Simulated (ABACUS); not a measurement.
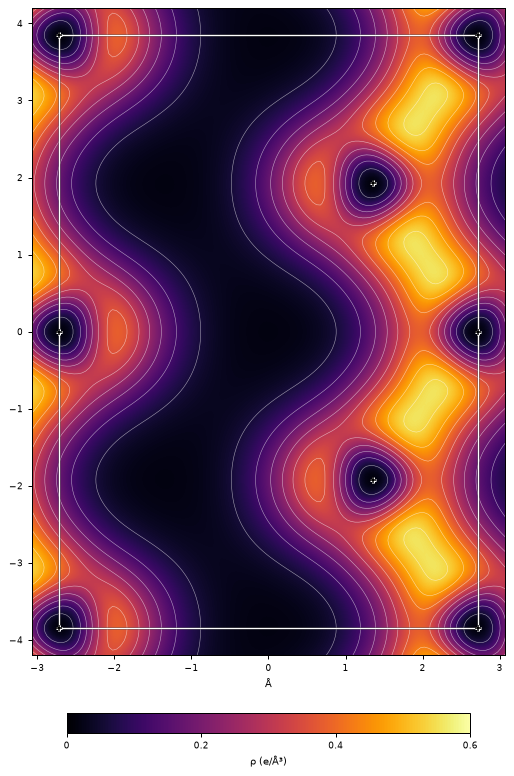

The valence charge density (pseudo) on a plane through atoms (crosses mark nuclei in the plane).

All numbers below come from Kohn-Sham DFT of a periodic cell, HSE-type, SG15 ONCV 1.2 PBE (ABACUS).

Candidates:
A. TePb, a = 6.46 Å, b = 6.46 Å, c = 6.46 Å, α = 90.00°, β = 90.00°, γ = 90.00°. Space group Fm-3m.
B. Si, a = 5.44 Å, b = 5.44 Å, c = 5.44 Å, α = 90.00°, β = 90.00°, γ = 90.00°. Space group Fd-3m; a cell that goes back to a database of computed crystals (as listed there, or changed since), not necessarily the ambient phase.
C. C, a = 3.57 Å, b = 3.57 Å, c = 3.57 Å, α = 90.00°, β = 90.00°, γ = 90.00°. Space group Fd-3m.

Which candidate gave the map?

Candidate B: Si on the (110) plane of the conventional cell, which holds Si. Si–Si (2.36 Å): ρ at the midpoint is about 0.56 e/Å³.

Time and hardware: 3 timed runs behind this (HSE-type single point; inputs of 2 atoms) took 46 to 79 s of wall time each, on 8 threads of AMD EPYC 7571 or AMD EPYC 9R45 (Zen 5). Launch command: `OMP_NUM_THREADS=8 abacus > log`. The hosts were shared with other jobs.
